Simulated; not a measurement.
## Band-structure calculation, with input and output: TiPbO3 (part 1 of 2)

The run: band-structure calculation of TiPbO3 (slab, 20 atoms in the cell). Method and program: DFT PBE, scalar-relativistic, plane waves, PAW, no spin polarisation.

The structure derives from an entry of the Crystallography Open Database. It belongs to a series of runs on one base structure; here: bands of the relaxed slab.

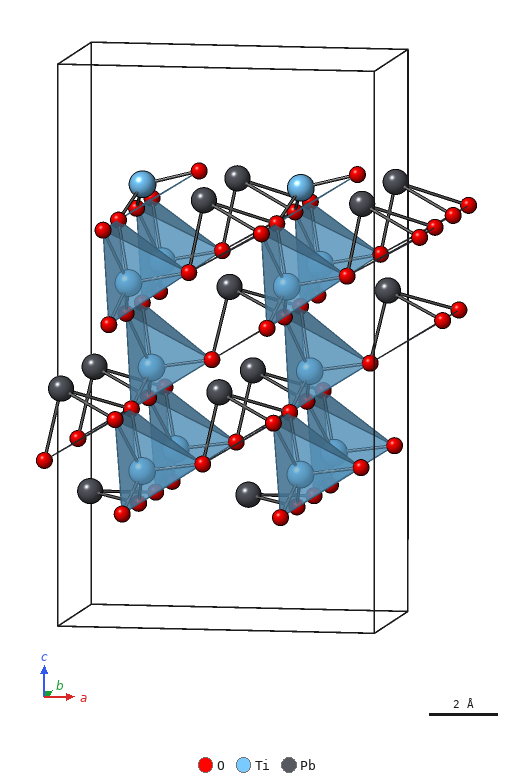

*The structure (polyhedral view of the 2 × 1 repeat of the cell, with the vacuum cut short, seen slightly off an axis; polyhedra are completed across the faces of the cell). An atom can appear more than once, as a periodic image.*

Input:
```yaml
crystal:
  lattice:
    - [4.7789543733, 0.0, 0.0]
    - [0.0, 5.4296814195, 0.0]
    - [0.0, 0.0, 24.5019424841]
  atoms:
    - { symbol: O, position: [0.4586106507, 0.7544545042, 0.3079389122] }
    - { symbol: O, position: [0.4586106507, 0.2455454958, 0.3079389122] }
    - { symbol: Ti, position: [0.5326192544, 0.0, 0.3542734865] }
    - { symbol: Pb, position: [0.0984848186, 0.5, 0.3144322406] }
    - { symbol: O, position: [0.9150102419, 0.0, 0.3644208335] }
    - { symbol: O, position: [0.4130973357, 0.2434638741, 0.4229348637] }
    - { symbol: O, position: [0.4130973357, 0.7565361259, 0.4229348637] }
    - { symbol: Ti, position: [0.4860526384, 0.5, 0.4669039797] }
    - { symbol: Pb, position: [0.0204751092, 0.0, 0.4524870358] }
    - { symbol: O, position: [0.8669504403, 0.5, 0.4782730682] }
    - { symbol: O, position: [0.3762914695, 0.7421610633, 0.5389937175] }
    - { symbol: O, position: [0.3762914695, 0.2578389367, 0.5389937175] }
    - { symbol: Ti, position: [0.4459701159, 0.0, 0.5832716634] }
    - { symbol: Pb, position: [-0.0207757912, 0.5, 0.5675179537] }
    - { symbol: O, position: [0.8270058974, 0.0, 0.5976990611] }
    - { symbol: O, position: [0.3343826061, 0.2301706774, 0.6534191604] }
    - { symbol: O, position: [0.3343826061, 0.7698293226, 0.6534191604] }
    - { symbol: Ti, position: [0.4291247628, 0.5, 0.690377057] }
    - { symbol: Pb, position: [-0.0772973032, 0.0, 0.6864135009] }
    - { symbol: O, position: [0.7868156916, 0.5, 0.7081578518] }
basis:
  ecutwfc: 420
kpoints:
  mp_grid: { grid: [6, 5, 1] }
  band_path:
    path: [[0.5, 0, 0], [0, 0, 0], [0, 0.5, 0], [0.5, 0.5, 0], [0, 0, 0]]
    npoints: 12
hamiltonian:
  xc: pbe
scf:
  occupations: { method: gaussian, width: 0.05 }
  n_extra_bands: 46
output:
  forces: true
  eigenvalues: true
  populations: true
  fatbands: true
efield:
  axis: 3
  dipole_correction: true
  ramp_width: 0.04
```

Machine: 4 threads of Intel Xeon (Sapphire Rapids), 32 GiB of memory available, shared host.

Run as:
```bash
dft run input.yaml --threads 4 --pin off --max-ram 9216MiB --backend cpu --events-out ev --progress --plain --runs-dir out
```

The program's output:
```
scf.n_extra_bands = 46 over 88 filled bands (N_el = 176.0): the run solves 134 bands
Engine: dft, x86_64-unknown-linux-gnu
Pseudopotentials: kind: paw
Pseudopotential: O, paw, valence charge 6, recommended cutoff 420 eV (normal), O.paw
Pseudopotential: Ti, paw, valence charge 12, recommended cutoff 420 eV (normal), Ti.paw
Pseudopotential: Pb, paw, valence charge 14, recommended cutoff 420 eV (normal), Pb.paw
Functional definition: PBE
  parameter kappa = 0.804
  parameter beta = 0.06672455060314922
  exchange = pbe_x(kappa = kappa, mu = beta*pi^2/3)
  correlation = pbe_c(beta = beta)
Crystal: 20 atoms, lattice volume = 635.781 Å³
Basis set: ecut = 420 eV, 12317 PW (Γ), exchange–correlation on 64×80×360 points (8 copies of the dense FFT grid, shifted against one another)
Bands: 134, of which v1, the nominal top of the filled ones, is band 88 counted from 1 (87 counted from 0)
Symmetry: 2 space group operations
Space group: Pm (ITA 6), of the structure as read, at distance tolerance 8.6e-5 Å
k-points: 12 of 30 (time reversal used)
Non-local potential: O, projectors of the file, l = 0: 2, l = 1: 2, l = 2: 1
Non-local potential: Ti, projectors of the file, l = 0: 3, l = 1: 2, l = 2: 3, l = 3: 1
Non-local potential: Pb, projectors of the file, l = 0: 2, l = 1: 2, l = 2: 2, l = 3: 2
PAW form: soft (Blöchl's): semilocal exchange-correlation on the pseudo side does not see the compensation charge
PAW one-centre angular grid: O, 110 points (default); XC on 64 Gauss nodes
PAW one-centre angular grid: Ti, 590 points (default); XC on 64 Gauss nodes
PAW one-centre angular grid: Pb, 590 points (default); XC on 64 Gauss nodes
Initial density: superposition of atomic densities (neutral atoms: chi_scale 0, normalization atom), corrected by the library's trained network
Initial wavefunctions: pseudopotential atomic-orbital guess
Functional: x = pbe(κ = 0.804, μ = 0.2195149727645171), c = pbe(β = 0.06672455060314922)
SCF iter   1: F=—  HF=-64445.368073 eV  |F-HF|=—  |Δ(HF+E_count)|=         —  Δρ=6.88e-3  dr2=3.96e0  ethr=1.77e-3  p=0.186 e·Å  D=5.30e-2 V/Å  ΔV_dip=-1.30 eV  dr2_dipole=2.58e0  V_vac-E_F(+/−)=3.84/5.14 eV  ⟨swp⟩=6.0  Hψ=7281  notcnv=0  defer=113
efield: sawtooth ramp at fractional position 0.9880 (placed from the atoms, in the widest stretch of the axis that holds none; the zero of the levels goes with the place), width 0.0400; the density the first Hamiltonian is built on has a dipole p = 0.186 e·Å; the dipole correction subtracts the counter field D = 5.30e-2 V/Å, which shifts the + side's vacuum level by -1.30 eV against the − side's; the planar-averaged density in the ramp window peaks in size at 3.0e-5 e/Å³
preconditioner: auto → Resta (q_TF=auto, 2.203 Å⁻¹)  ε∞=2.5  [insulator: Δε(μ)=1.319 eV  Ē_g=14.430 eV  σ=0.050 eV  W_gap=1.00  n_scr=116 (ndim 8)  ℏωp=17.7 eV  f_vac=0.503  D(μ)=0.00/eV (n_scr^D=0)  ε∞_Penn≈2.5  vacuum switching on, ρ_ref=1.5e-2 e/Å³]
SCF iter   2: F=—  HF=-64462.924653 eV  |F-HF|=—  |Δ(HF+E_count)|=    1.76e1  Δρ=1.56e-1  dr2=1.49e3  ethr=1.77e-3  p=1.085 e·Å  D=3.09e-1 V/Å  ΔV_dip=-7.56 eV  dr2_dipole=9.72e2  V_vac-E_F(+/−)=0.10/7.66 eV  ⟨swp⟩=2.6  Hψ=2305  notcnv=0  defer=483  recentre
preconditioner: auto → LDOS  [metal: Δε(μ)=0.012 eV  Ē_g=13.939 eV  σ=0.050 eV  W_gap=0.14  n_scr=116 (ndim 8)  ℏωp=17.7 eV  f_vac=0.503  D(μ)=15.91/eV (n_scr^D=104)  β→1.0]
SCF iter   3: F=—  HF=-64445.312210 eV  |F-HF|=—  |Δ(HF+E_count)|=    1.76e1  Δρ=6.49e-3  dr2=3.68e0  ethr=1.77e-3  p=0.198 e·Å  D=5.63e-2 V/Å  ΔV_dip=-1.38 eV  dr2_dipole=2.44e0  V_vac-E_F(+/−)=3.80/5.18 eV  ⟨swp⟩=2.1  Hψ=2243  notcnv=0  defer=282
SCF iter   4: F=—  HF=-64445.182368 eV  |F-HF|=—  |Δ(HF+E_count)|=   1.30e-1  Δρ=6.69e-3  dr2=3.28e0  ethr=1.77e-3  p=0.251 e·Å  D=7.14e-2 V/Å  ΔV_dip=-1.75 eV  dr2_dipole=2.18e0  V_vac-E_F(+/−)=3.55/5.30 eV  ⟨swp⟩=1.1  Hψ=1861  notcnv=0  defer=283
SCF iter   5: F=—  HF=-64444.948764 eV  |F-HF|=—  |Δ(HF+E_count)|=   2.34e-1  Δρ=5.93e-3  dr2=2.48e0  ethr=1.77e-3  p=0.354 e·Å  D=1.01e-1 V/Å  ΔV_dip=-2.47 eV  dr2_dipole=1.64e0  V_vac-E_F(+/−)=3.10/5.56 eV  ⟨swp⟩=1.7  Hψ=2018  notcnv=0  defer=375
SCF iter   6: F=—  HF=-64444.793837 eV  |F-HF|=—  |Δ(HF+E_count)|=   1.55e-1  Δρ=3.77e-3  dr2=7.09e-1  ethr=1.41e-3  p=0.435 e·Å  D=1.24e-1 V/Å  ΔV_dip=-3.04 eV  dr2_dipole=4.46e-1  V_vac-E_F(+/−)=2.70/5.73 eV  ⟨swp⟩=2.1  Hψ=1354  notcnv=0  defer=435
SCF iter   7: F=—  HF=-64444.788468 eV  |F-HF|=—  |Δ(HF+E_count)|=   5.37e-3  Δρ=3.27e-3  dr2=6.55e-1  ethr=4.03e-4  p=0.434 e·Å  D=1.23e-1 V/Å  ΔV_dip=-3.02 eV  dr2_dipole=4.27e-1  V_vac-E_F(+/−)=2.73/5.75 eV  ⟨swp⟩=1.3  Hψ=1689  notcnv=0  defer=463
SCF iter   8: F=—  HF=-64444.780808 eV  |F-HF|=—  |Δ(HF+E_count)|=   7.66e-3  Δρ=4.60e-3  dr2=2.84e-1  ethr=3.72e-4  p=0.468 e·Å  D=1.33e-1 V/Å  ΔV_dip=-3.26 eV  dr2_dipole=1.43e-1  V_vac-E_F(+/−)=2.64/5.91 eV  ⟨swp⟩=2.0  Hψ=1210  notcnv=0  defer=463
SCF iter   9: F=—  HF=-64444.771267 eV  |F-HF|=—  |Δ(HF+E_count)|=   9.54e-3  Δρ=2.26e-3  dr2=2.14e-2  ethr=1.61e-4  p=0.457 e·Å  D=1.30e-1 V/Å  ΔV_dip=-3.19 eV  dr2_dipole=3.65e-3  V_vac-E_F(+/−)=2.67/5.86 eV  ⟨swp⟩=1.9  Hψ=1893  notcnv=0  defer=467
SCF iter  10: F=—  HF=-64444.769416 eV  |F-HF|=—  |Δ(HF+E_count)|=   1.85e-3  Δρ=1.49e-3  dr2=7.76e-3  ethr=1.22e-5  p=0.458 e·Å  D=1.30e-1 V/Å  ΔV_dip=-3.19 eV  dr2_dipole=1.07e-3  V_vac-E_F(+/−)=2.68/5.87 eV  ⟨swp⟩=1.8  Hψ=1192  notcnv=0  defer=467
SCF iter  11: F=—  HF=-64444.780347 eV  |F-HF|=—  |Δ(HF+E_count)|=   1.09e-2  Δρ=4.53e-3  dr2=7.61e-1  ethr=4.41e-6  p=0.442 e·Å  D=1.26e-1 V/Å  ΔV_dip=-3.08 eV  dr2_dipole=4.92e-1  V_vac-E_F(+/−)=2.78/5.86 eV  ⟨swp⟩=2.0  Hψ=1829  notcnv=0  defer=467  recentre
SCF iter  12: F=—  HF=-64444.768854 eV  |F-HF|=—  |Δ(HF+E_count)|=   1.15e-2  Δρ=1.96e-4  dr2=3.51e-4  ethr=4.41e-6  p=0.460 e·Å  D=1.31e-1 V/Å  ΔV_dip=-3.21 eV  dr2_dipole=7.29e-5  V_vac-E_F(+/−)=2.70/5.90 eV  ⟨swp⟩=2.0  Hψ=1478  notcnv=0  defer=467
SCF iter  13: F=—  HF=-64444.769055 eV  |F-HF|=—  |Δ(HF+E_count)|=   2.01e-4  Δρ=2.43e-4  dr2=1.49e-3  ethr=1.99e-7  p=0.459 e·Å  D=1.31e-1 V/Å  ΔV_dip=-3.20 eV  dr2_dipole=8.95e-4  V_vac-E_F(+/−)=2.70/5.90 eV  ⟨swp⟩=2.0  Hψ=1578  notcnv=0  defer=467
SCF iter  14: F=—  HF=-64444.769074 eV  |F-HF|=—  |Δ(HF+E_count)|=   1.87e-5  Δρ=7.96e-5  dr2=6.60e-5  ethr=1.99e-7  p=0.460 e·Å  D=1.31e-1 V/Å  ΔV_dip=-3.21 eV  dr2_dipole=1.18e-5  V_vac-E_F(+/−)=2.70/5.91 eV  ⟨swp⟩=2.0  Hψ=1891  notcnv=0  defer=467
SCF iter  15: F=—  HF=-64444.769201 eV  |F-HF|=—  |Δ(HF+E_count)|=   1.27e-4  Δρ=2.89e-5  dr2=9.93e-6  ethr=3.75e-8  p=0.459 e·Å  D=1.31e-1 V/Å  ΔV_dip=-3.20 eV  dr2_dipole=4.09e-6  V_vac-E_F(+/−)=2.70/5.91 eV  ⟨swp⟩=2.1  Hψ=1906  notcnv=0  defer=469
SCF iter  16: F=—  HF=-64444.769205 eV  |F-HF|=—  |Δ(HF+E_count)|=   4.09e-6  Δρ=1.72e-5  dr2=2.62e-6  ethr=5.64e-9  p=0.459 e·Å  D=1.31e-1 V/Å  ΔV_dip=-3.20 eV  dr2_dipole=9.34e-8  V_vac-E_F(+/−)=2.70/5.91 eV  ⟨swp⟩=2.0  Hψ=1493  notcnv=0  defer=469
SCF iter  17: F=—  HF=-64444.769208 eV  |F-HF|=—  |Δ(HF+E_count)|=   3.66e-6  Δρ=1.22e-5  dr2=2.20e-6  ethr=1.49e-9  p=0.459 e·Å  D=1.31e-1 V/Å  ΔV_dip=-3.20 eV  dr2_dipole=6.26e-7  V_vac-E_F(+/−)=2.70/5.91 eV  ⟨swp⟩=2.0  Hψ=1573  notcnv=0  defer=469
SCF iter  18: F=—  HF=-64444.769210 eV  |F-HF|=—  |Δ(HF+E_count)|=   1.66e-6  Δρ=5.37e-6  dr2=3.30e-7  ethr=1.25e-9  p=0.459 e·Å  D=1.31e-1 V/Å  ΔV_dip=-3.20 eV  dr2_dipole=4.67e-8  V_vac-E_F(+/−)=2.70/5.91 eV  ⟨swp⟩=2.0  Hψ=1517  notcnv=0  defer=469
SCF iter  19: F=-64444.769211 eV  HF=-64444.769211 eV  |F-HF|=2.50e-7  |Δ(HF+E_count)|=   5.97e-7  Δρ=3.22e-6  dr2=8.67e-8  ethr=5.68e-11  p=0.459 e·Å  D=1.31e-1 V/Å  ΔV_dip=-3.20 eV  dr2_dipole=4.52e-10  V_vac-E_F(+/−)=2.70/5.91 eV  ⟨swp⟩=15.5  Hψ=10595  notcnv=0
SCF 1 converged in 19 iterations: F = -64444.769211 eV  dr2 = 8.67e-8
  greatest PAW one-centre occupation: 0.999 electrons in one spin orbital (limit 2), on the Ti atom at site 12 (counted from 0), in its partial waves of l = 0
```

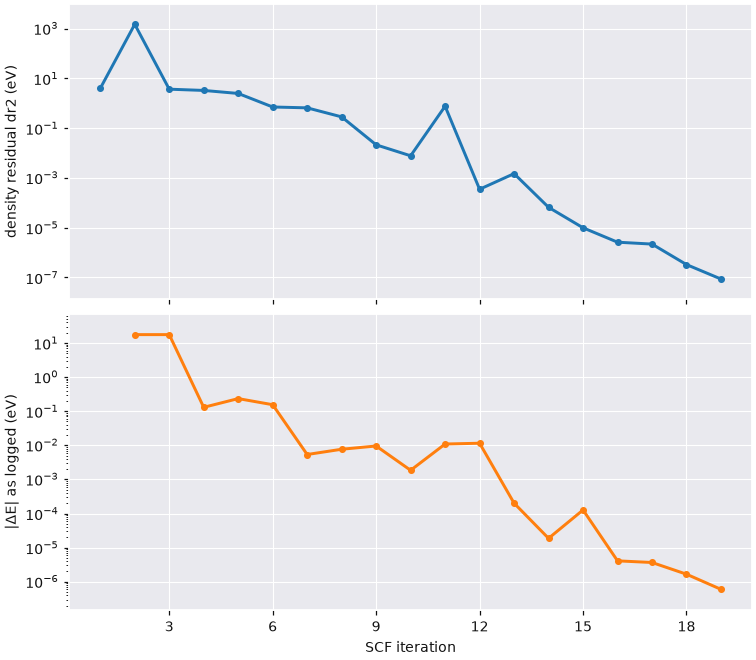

*Convergence of the self-consistent field: density residual dr2 and size of the energy change against the SCF iteration.*

The residual falls unevenly and jumps up by a factor of two or more 3 times on the way down.

```
NSCF: frozen V_eff on 49 k-points
efield: sawtooth ramp at fractional position 0.9880 (kept from the solve that this one continues, or follows in the run), width 0.0400; the density the first Hamiltonian is built on has a dipole p = 0.459 e·Å; the dipole correction subtracts the counter field D = 1.31e-1 V/Å, which shifts the + side's vacuum level by -3.20 eV against the − side's; the planar-averaged density in the ramp window peaks in size at 9.4e-7 e/Å³
SCF converged after 19 iterations
Free energy (F): -64444.769211 eV
Harris-Foulkes:  -64444.769211 eV  (|F-HF|=2.50e-7)
Internal energy: -64444.761759 eV  (E = F + TS)
E sigma→0 (E₀):  -64444.765485 eV
Entropy (-TS):   -0.007452 eV (-0.373 meV/atom)
Fermi energy:    1.788198 eV
Dipole field:    D = 0.130762 V/Å  (p = 0.459438 e·Å, saw-weighted, corrected)
Work function:   Φ+ = 2.7049 eV   Φ− = 5.9088 eV
Levels:          The Fermi level and band energies are counted from a zero that moves with the ramp; work functions are not
--- Per-component energies (eV) ---
  E_band       = -2305.533689
  E_kinetic    = 4331.567651
  E_local      = -140978.630980  (includes V_loc(G=0)·N_el)
  E_nonlocal   = 1996.755961
  E_hartree    = 68458.939981
  E_xc         = -2158.459066
  E_vxc        = -2145.885882  (∫ρ·V_xc dr)
  E_paw        = -47694.968340  (= ΣΔE_a)
  E_vpaw       = -2427.372170  (= ΣTr[D̂ρ^β])
  E_aug_tail   = 0.029467  (compensation charges beyond the density's cutoff)
  E_efield     = 0.030038  (sawtooth field / dipole correction)
  E_vefield    = 0.111167  (∫n·V_field dr)
  E_ewald      = 51599.973529
  E_smearing   = -0.007452  (= −TS)
  E_closure    = -0.000000  (closes the sum)
  Σ components = -64444.769211   (vs F -64444.769211, Δ=0.00e0)
--- Forces (eV/Å), atoms counted from 1 ---
  atom   1  O     -0.00685350    -0.01056439    -0.00635393
  atom   2  O     -0.00685350     0.01056439    -0.00635393
  atom   3  Ti    -0.00935920     0.00000000     0.01707814
  atom   4  Pb     0.00404625     0.00000000    -0.00281553
  atom   5  O      0.01144866     0.00000000     0.00207143
  atom   6  O      0.00717831    -0.00255147    -0.00535086
  atom   7  O      0.00717831     0.00255147    -0.00535086
  atom   8  Ti     0.00451551     0.00000000     0.00265026
  atom   9  Pb     0.00284115     0.00000000     0.01336999
  atom  10  O     -0.00849465     0.00000000     0.00161524
  atom  11  O     -0.00264188     0.01231853     0.00671650
  atom  12  O     -0.00264188    -0.01231853     0.00671650
  atom  13  Ti     0.01112098     0.00000000    -0.01879273
  atom  14  Pb     0.00513053     0.00000000    -0.00553360
  atom  15  O     -0.00845387     0.00000000     0.00438476
  atom  16  O     -0.00376907     0.00064544     0.01197751
  atom  17  O     -0.00376907    -0.00064544     0.01197751
  atom  18  Ti    -0.00386148     0.00000000    -0.01440196
  atom  19  Pb     0.00117212     0.00000000    -0.01870312
  atom  20  O      0.00201098     0.00000000     0.00507139
  max |Σ_I F_I| component: 5.53e-5 eV/Å
--- Band table (eV; the first three rows and the last of 12) ---
```

The PBE single point behind this (20 atoms in its input) took 2.3 min (wall time) on 4 threads of Intel Xeon Platinum 8488C (Sapphire Rapids). The machine was shared with other jobs. The program was a development build.
